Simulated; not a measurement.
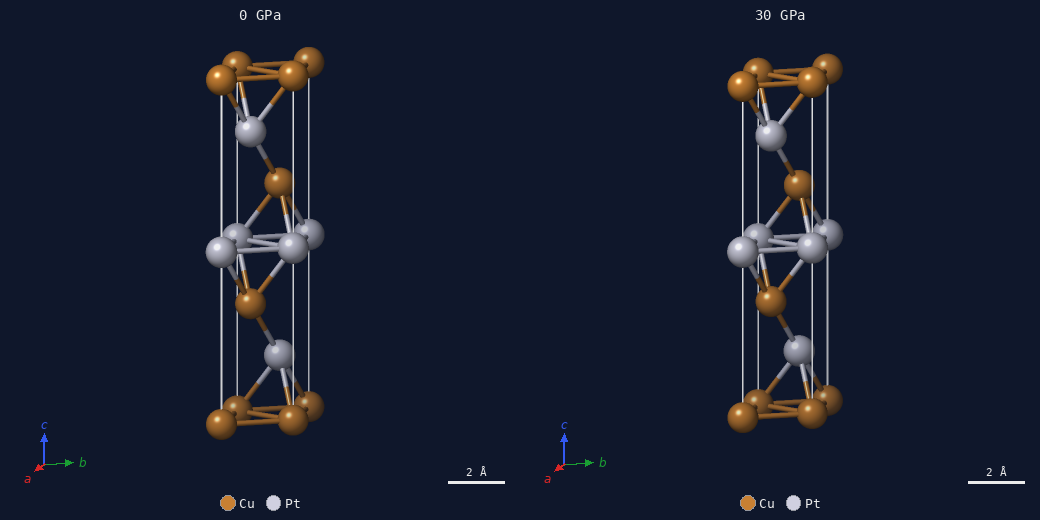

CuPt, space group R-3m (No. 166), relaxed (cell and atoms) under a series of hydrostatic pressures; the conventional cell is drawn at the lowest and the highest, to one scale (sticks follow a distance rule). The start was a structure listed in the Materials Project. It needn't be the stable form of this composition.

Alike in all runs: unnamed code; functional r2SCAN; potentials built-in PAW; cutoff 500 eV; k mesh 11 × 11 × 11 on the run's cell of 2 atoms; occupations fermi-dirac, width 0.05 eV; no spin polarisation; no spin-orbit coupling.

| pressure (GPa) | volume (Å³/atom) | a (Å) | c (Å) |
| --- | --- | --- | --- |
| 0.0 | 13.619 | 2.726 | 12.696 |
| 2.0 | 13.495 | 2.718 | 12.655 |
| 5.0 | ? | ? | ? |
| 10.0 | 13.067 | 2.691 | 12.506 |
| 20.0 | 12.627 | 2.661 | 12.350 |
| 30.0 | 12.258 | 2.637 | 12.218 |

> Fit a third-order Birch-Murnaghan equation to the rows given and use it to fill in the volume that is left out.

The fit gives V0 = 13.62 Å³/atom, B0 = 217 GPa and B0′ = 5.2, which puts the volume at 5.0 GPa at 13.32 Å³/atom. The run gave volume 13.325 Å³/atom; a 2.707 Å; c 12.596 Å.

> Which axis yields most up to 30 GPa?

The c axis: a −3.3 %, c −3.8 %, against −10.0 % in volume.

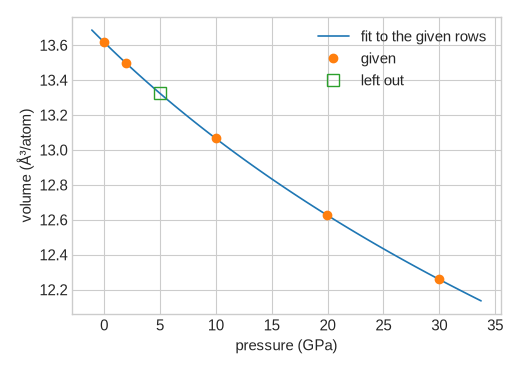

Volume against pressure, with the fit. The structure was kept in its own symmetry, so a change to another phase within this range wouldn't be seen.

Caveat: the plane-wave basis is chosen anew once the cell has moved, so the energies of steps on either side of that aren't comparable; the PAW data sets were made with another functional, which shifts forces and pressure a little; spin-orbit coupling is left out, which matters for Pt, if less for volumes and forces than for levels.

Timing: 6 timed runs behind this (r2SCAN cell relaxation; inputs of 2 atoms) needed 22 to 45 s of wall time each (median 32 s), on 2 threads of Arm Neoverse V2. Launch command: `dft run input.yaml --threads 2 --pin off --max-ram 5632MiB --backend cpu --events-out ev --progress --plain --runs-dir out`. The hosts were shared, and the program was a development build.
